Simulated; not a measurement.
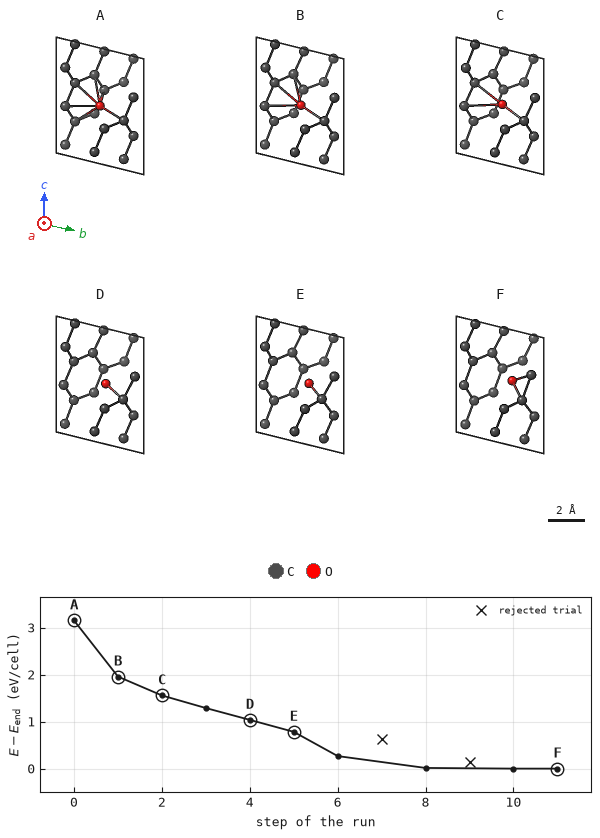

Frames of a relaxation of a defect cell of composition C$_{18}$O, marked on the history of the run. Style: ball-and-stick. Shown: the cell of the calculation (origin shifted), along the a axis.

Case: O interstitial, charge +0, atoms relaxed at the host's cell.

Computed with an electronic-structure code, DFT PBE+D3(BJ), scalar-relativistic, plane waves, PAW.

The input:
```yaml
crystal:
  lattice:
    - [-0.7330683218, 3.6973851339, -3.3702827544]
    - [-0.7330683218, -3.6973851339, -3.3702827544]
    - [-5.6709571532, 0.0, 3.4026574365]
  atoms:
    - { symbol: C, position: [0.3888381359, 0.7221714692, 0.1111236645] }
    - { symbol: C, position: [0.3888381359, 0.3888381359, 0.7777903311] }
    - { symbol: C, position: [0.0555048025, 0.0555048025, 0.1111236645] }
    - { symbol: C, position: [0.3888381359, 0.0555048025, 0.4444569978] }
    - { symbol: C, position: [0.0555048025, 0.7221714692, 0.7777903311] }
    - { symbol: C, position: [0.7221714692, 0.3888381359, 0.1111236645] }
    - { symbol: C, position: [0.0555048025, 0.3888381359, 0.4444569978] }
    - { symbol: C, position: [0.7221714692, 0.0555048025, 0.7777903311] }
    - { symbol: C, position: [0.7221714692, 0.7221714692, 0.4444569978] }
    - { symbol: C, position: [0.2778285308, 0.6111618641, 0.8888763355] }
    - { symbol: C, position: [0.2778285308, 0.2778285308, 0.5555430022] }
    - { symbol: C, position: [0.9444951975, 0.9444951975, 0.8888763355] }
    - { symbol: C, position: [0.2778285308, 0.9444951975, 0.2222096689] }
    - { symbol: C, position: [0.9444951975, 0.6111618641, 0.5555430022] }
    - { symbol: C, position: [0.6111618641, 0.2778285308, 0.8888763355] }
    - { symbol: C, position: [0.9444951975, 0.2778285308, 0.2222096689] }
    - { symbol: C, position: [0.6111618641, 0.9444951975, 0.5555430022] }
    - { symbol: C, position: [0.6111618641, 0.6111618641, 0.2222096689] }
    - { symbol: O, position: [0.7291666667, 0.6736111111, 0.9652777778] }
  host:
    lattice:
      - [2.1346751583, -1.2324617113, -0.0107915607]
      - [2.1346751583, 1.2324617113, -0.0107915607]
      - [-1.4016068366, 0.0, 3.3810743151]
    atoms:
      - { symbol: C, position: [0.833371533, 0.833371533, 0.0001140594] }
      - { symbol: C, position: [0.166628467, 0.166628467, 0.9998859406] }
basis:
  ecutwfc: 420
  xc_grid: 2
kpoints:
  mp_grid: { grid: [3, 3, 2], shift: [0.0, 0.0, 0.5] }
hamiltonian:
  xc: pbe
  dispersion: d3bj
scf:
  occupations: { method: gaussian, width: 0.01 }
output:
  forces: true
  stress: false
  eigenvalues: true
  charged_corrections: { defect_position: [0.72916667, 0.67361111, 0.96527778] }
  write_density: true
  write_potential: true
  elf: true
  volumetric_format: npy
relax:
  adjacent_minimum: "off"
  f_tol: 0.025
  max_steps: 45
```

Launched with:
```bash
dft run input.yaml --threads 4 --pin off --max-ram 10240MiB --backend cpu --events-out ev --progress --plain --runs-dir out
```

Question: Describe the path.

Answer: O19 moves most: 0.78 Å roughly along [1 2 1]. Largest moves by element: O 0.78 Å, C 0.19 Å. The lattice vectors keep their values. Near-neighbour distances that change, for instance: C3–O19 2.330 → 1.424 Å, C15–O19 1.969 → 2.783 Å, C2–O19 2.125 → 2.920 Å, C6–O19 1.903 → 2.507 Å. New near contacts form, among them: C3–O19 (2.33 → 1.42 Å). Among the angles between lasting bonds that change: C12–C5–C14 120.0° → 116.8°, C10–C5–C14 120.0° → 122.7°. After 9 accepted moves (11 points after the start) the energy has fallen by 3.153 eV per cell of the calculation. Largest force component: 6.2 eV/Å at the start, 0.013 eV/Å at the end. The line search rejected the trial steps at points 7, 9 of the run, counted from 0. Cost: 36 s on 4 threads of Arm Neoverse V2 (shared host), peak memory 0.47 GiB. From step 0 to 1: O19 moves most (0.20 Å), energy −1.195 eV per cell of the calculation. From step 1 to 2: O19 moves most (0.19 Å), energy −0.401 eV per cell of the calculation. From step 2 to 4: O19 moves most (0.20 Å), energy −0.520 eV per cell of the calculation. From step 4 to 5: O19 moves most (0.19 Å), energy −0.255 eV per cell of the calculation. From step 5 to 11: C3 moves most (0.25 Å), energy −0.783 eV per cell of the calculation.

```
step  E − E(0), meV/atom  largest force component, eV/Å      note
   0                0.00                         6.1705          
   1              -62.88                         3.0161          
   2              -83.99                         1.4779          
   3              -98.11                         1.7145          
   4             -111.35                         1.3008          
   5             -124.75                         1.9433          
   6             -151.90                         1.6501          
   7             -133.09                         4.8562  rejected
   8             -165.20                         0.2126          
   9             -158.61                         1.1515  rejected
  10             -165.94                         0.0633          
  11             -165.96                         0.0131
```

Limits of the set-up: the periodic images lie only 5.1 Å apart, so the values are limited by the cell's size.
